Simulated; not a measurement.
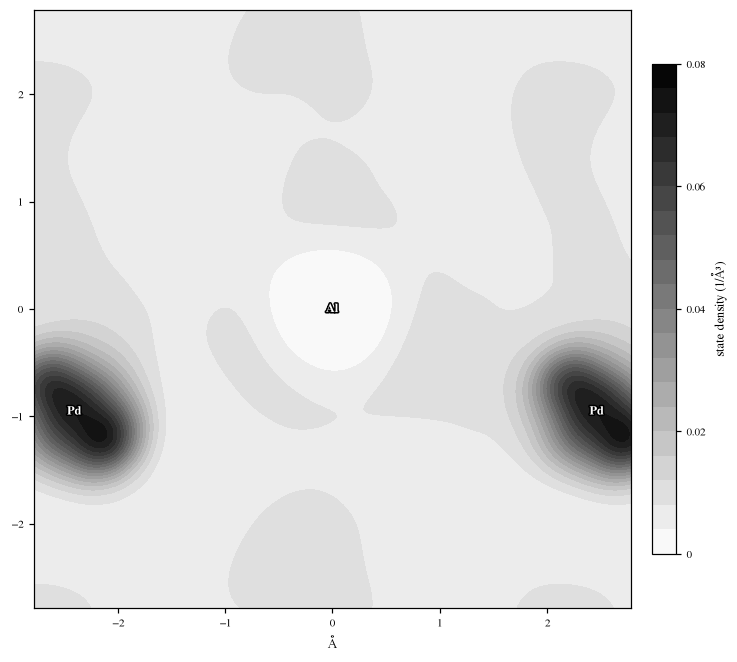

The picture shows: AlPd. Density of the Kohn–Sham states from −0.25 to +0.25 eV about the Fermi level (the states at the Fermi level), scaled to one electron a cell: a map on the (010) plane of the conventional cell.

Space group P2_13; the calculation finds a residual pressure of about 4 GPa at this fixed cell. The cell comes from a database of computed structures, not from a measurement.

All numbers below come from DFT PBE, scalar-relativistic, plane waves, PAW.

Core electrons are frozen (PAW), so the fields are smoothed inside the atomic spheres.

```
CELL_PARAMETERS angstrom
4.86579 0.00000 0.00000
0.00000 4.86579 0.00000
0.00000 0.00000 4.86579
ATOMIC_POSITIONS crystal
Al 0.84445 0.84445 0.84445
Al 0.65555 0.15555 0.34445
Al 0.34445 0.65555 0.15555
Al 0.15555 0.34445 0.65555
Pd 0.14823 0.14823 0.14823
Pd 0.35177 0.85177 0.64823
Pd 0.64823 0.35177 0.85177
Pd 0.85177 0.64823 0.35177
```

Question: Describe these states.

Answer: Projected on a minimal set of atomic orbitals (Löwdin), they are Al 3p (60 %), Pd 4d (30 %) and Al 3s (10 %). In space (atomic cells sized by Bader volumes) the density divides as Pd about 80 % and Al about 20 %. The two measures disagree here: the projection uses a minimal set of atomic orbitals, while the spatial cells share out diffuse density by volume.

The run took 20 s on 2 threads of Arm Neoverse N1, with other jobs on the host, peak memory 0.45 GiB.
